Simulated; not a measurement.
A structure file:

```cif
data_structure
_symmetry_space_group_name_H-M 'P 1'
_symmetry_Int_Tables_number 1
_cell_length_a 6.8275
_cell_length_b 8.6854
_cell_length_c 7.2457
_cell_angle_alpha 90.000
_cell_angle_beta 113.772
_cell_angle_gamma 90.000
_cell_volume 393.21
loop_
_atom_site_label
_atom_site_type_symbol
_atom_site_fract_x
_atom_site_fract_y
_atom_site_fract_z
_atom_site_occupancy
Na1 Na 0.50000 0.16340 0.25000 1
Na2 Na 0.50000 0.83660 0.75000 1
Zn1 Zn 0.00000 0.00000 0.00000 1
Zn2 Zn 0.00000 0.00000 0.50000 1
S1 S 0.50000 0.82036 0.25000 1
S2 S 0.50000 0.17964 0.75000 1
O1 O 0.60068 0.72181 0.14222 1
O2 O 0.39932 0.72181 0.35778 1
O3 O 0.39932 0.27819 0.85778 1
O4 O 0.60068 0.27819 0.64222 1
O5 O 0.33550 0.92226 0.10096 1
O6 O 0.66450 0.92226 0.39904 1
O7 O 0.66450 0.07774 0.89904 1
O8 O 0.33550 0.07774 0.60096 1
F1 F 0.50000 0.41426 0.25000 1
F2 F 0.50000 0.58574 0.75000 1
Na3 Na 0.00000 0.66340 0.25000 1
Na4 Na 0.00000 0.33660 0.75000 1
Zn3 Zn 0.50000 0.50000 0.00000 1
Zn4 Zn 0.50000 0.50000 0.50000 1
S3 S 0.00000 0.32036 0.25000 1
S4 S 0.00000 0.67964 0.75000 1
O9 O 0.10068 0.22181 0.14222 1
O10 O 0.89932 0.22181 0.35778 1
O11 O 0.89932 0.77819 0.85778 1
O12 O 0.10068 0.77819 0.64222 1
O13 O 0.83550 0.42226 0.10096 1
O14 O 0.16450 0.42226 0.39904 1
O15 O 0.16450 0.57774 0.89904 1
O16 O 0.83550 0.57774 0.60096 1
F3 F 0.00000 0.91426 0.25000 1
F4 F 0.00000 0.08574 0.75000 1
```

> What crystal do these data define?

The stoichiometry is NaZnSO$_{4}$F. It belongs to space group C2/c (No. 15) and has a base-centred monoclinic lattice. One cell contains 4 Na, 4 Zn, 4 S, 16 O, 4 F, 32 atoms in all. Coordination numbers (contacts within bonding distance): Na 7, Zn 6, S 4, O 3 to 4 (mean 3.5) and F 3.

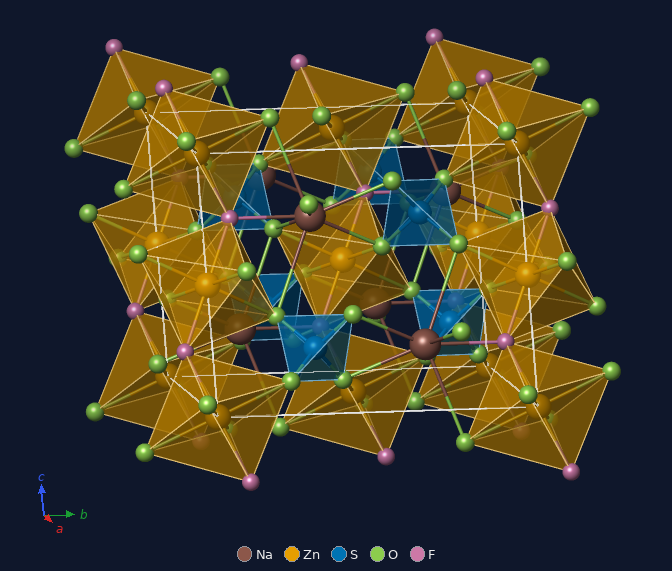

A polyhedral rendering, viewed slightly off an axis. Lines trace the edges of the conventional unit cell. Some neighbours outside the box are added. Colours: sodium brown, zinc orange, sulfur blue, oxygen green, fluorine pink.

Its origin is a structure listed in the Materials Project. Earlier steps of the study may have refined or changed the cell and positions. It went into a calculation with the program.

Cost: the run behind this (16 atoms in its input) took 25 s of wall time on one thread of Intel Xeon Platinum 8488C (Sapphire Rapids). Launch command: `dft run input.yaml --threads 1 --pin off --max-ram 2560MiB --backend cpu --events-out ev --progress --plain --runs-dir out`. The host was shared, and the program was a development build.
